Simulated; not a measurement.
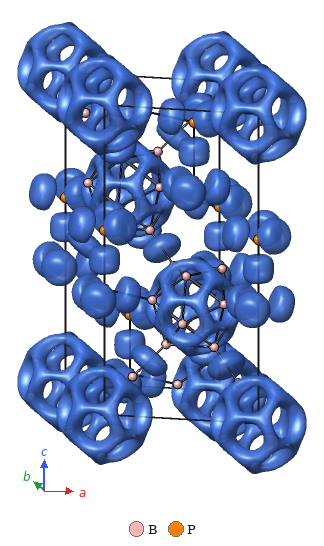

B$_{6}$P. Isosurface of the electron localisation function at 0.75 (blue), seen slightly off an axis. Only the valence region is drawn (cores and ρ < 0.01 e/Å³ removed). Sticks mark near contacts.

Space group R-3m; a cell that goes back to a database of computed crystals (as listed there, or changed since), not necessarily the ambient phase.

The calculation used an electronic-structure code, DFT PBEsol, scalar-relativistic, plane waves, PAW.

In a PAW calculation such maps are meaningful between the atoms, not at the nuclei.

Input

```
crystal:
  lattice:
    - [2.9896833342, 1.7260944778, 3.9425515572]
    - [-2.9896833342, 1.7260944778, 3.9425515572]
    - [0.0, -3.4521889556, 3.9425515572]
  atoms:
    - { symbol: B, position: [0.1840465, 0.7173267, 0.1840465] }
    - { symbol: B, position: [0.1840465, 0.1840465, 0.7173267] }
    - { symbol: B, position: [0.7173267, 0.1840465, 0.1840465] }
    - { symbol: B, position: [0.2826733, 0.8159535, 0.8159535] }
    - { symbol: B, position: [0.8159535, 0.2826733, 0.8159535] }
    - { symbol: B, position: [0.8159535, 0.8159535, 0.2826733] }
    - { symbol: B, position: [0.01281765, 0.32655965, 0.01281765] }
    - { symbol: B, position: [0.01281765, 0.01281765, 0.32655965] }
    - { symbol: B, position: [0.32655965, 0.01281765, 0.01281765] }
    - { symbol: B, position: [0.67344035, 0.98718235, 0.98718235] }
    - { symbol: B, position: [0.98718235, 0.67344035, 0.98718235] }
    - { symbol: B, position: [0.98718235, 0.98718235, 0.67344035] }
    - { symbol: P, position: [0.40525432, 0.40525432, 0.40525432] }
    - { symbol: P, position: [0.59474568, 0.59474568, 0.59474568] }
basis:
  ecutwfc: 420
kpoints:
  mp_grid: { grid: [6, 6, 6] }
hamiltonian:
  xc: pbesol
scf:
  occupations: { method: gaussian, width: 0.02 }
output:
  forces: true
  stress: true
  eigenvalues: true
  write_density: true
  write_potential: true
  elf: true
  volumetric_format: npy
relax:
  adjacent_minimum: "off"
  f_tol: 0.01
  max_steps: 40
```

Command:

```sh
dft run input.yaml --threads 4 --pin off --max-ram 10240MiB --backend cpu --events-out ev --progress --plain --runs-dir out
```

Below, planes, directions and counts refer to the conventional cell (a = 5.98 Å, b = 5.98 Å, c = 11.83 Å, α = 90.00°, β = 90.00°, γ = 120.00°).

Identify the bonds, lone pairs and shells in this picture.

Answer. The ELF exceeds this value in nine regions between bonded B–B atoms (shared pairs), 18 regions between bonded B–P atoms (shared pairs), three regions between bonded P–P atoms (shared pairs) and three pockets between the atoms, centred on no nucleus (multi-centre or interstitial), counted in one cell of 42 atoms. Any copies at cell faces, edges or corners count once.

Values along some short contacts:
B–B (1.74 Å): the ELF peaks at about 1 between the atoms. B–P (1.91 Å): the ELF peaks at about 0.95 between the atoms.

Cost: the PBEsol relaxation behind this (14 atoms in its input) needed 5.7 s on 4 threads of virtual AMD Turin (Zen 5), with a peak memory of 0.56 GiB. The host was shared, and the program was a development build.
